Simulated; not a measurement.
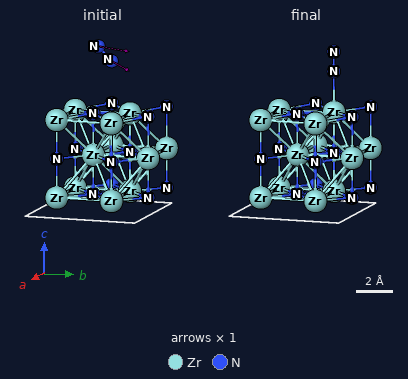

The structure of a slab of composition Zr$_{6}$N$_{7}$ (cut from the Fm-3m phase) before (left) and after (right) a constrained relaxation, at one scale. The purple arrows give the displacements, at their true length.

Style: ball-and-stick. Shown: the cell of the calculation, outlined in the plane, without the vacuum (origin shifted), slightly off an axis.

Case: 1 N2 a cell, tilted, over a bridge N-Zr site. The slab is the (1 0 0) face of ZrN with N2 on it. 8 atoms are held fixed.

All numbers below come from an electronic-structure code, DFT PBE+D3(BJ), scalar-relativistic, plane waves, PAW. Set-up: plane-wave cutoff 420 eV; k-point mesh 3 × 3 × 1; occupations gaussian; smearing width 0.1 eV; no spin polarisation; dipole correction; atoms relaxed in a fixed cell; force threshold 0.04 eV/Å; at most 100 steps.

### Describe what moved and what it gained.

An N atom moves most: 1.81 Å at 79° to the normal (−c side). By element the largest moves are N 1.81 Å, Zr 0.07 Å. The lattice vectors keep their values. Among the contacts that change: N–Zr 3.265 → 2.310 Å, N–Zr 2.198 → 2.315 Å, N–Zr 2.203 → 2.155 Å, Zr–Zr 3.140 → 3.176 Å. New near contacts form: N–Zr (3.26 → 2.31 Å). Bond angles that change, for instance: Zr–N–Zr 178.1° → 175.3°, Zr–N–Zr 170.0° → 172.5°. Over 14 accepted moves (17 points after the start) the energy falls by 0.408 eV per cell of the calculation. The largest force component left free by the constraints goes from 0.63 to 0.033 eV/Å. The line search rejected the trial steps at points 1, 14 of the run, counted from 0. 1 step only repeated the SCF at the same geometry. The forces were under the threshold at step 11 (counted from 0), but the run went on from there.

Limits of the set-up: the periodic images lie only 6.4 Å apart, so the values are limited by the cell's size.

The PBE+D3(BJ) relaxation behind this (26 atoms in its input) took 7.6 min of wall time on 4 threads of Arm Neoverse V2, with a peak memory of 2.6 GiB. Command: `dft run input.yaml --threads 4 --pin off --max-ram 10240MiB --backend cpu --events-out ev --progress --plain --runs-dir out`. The host was shared, and the program was a development build.
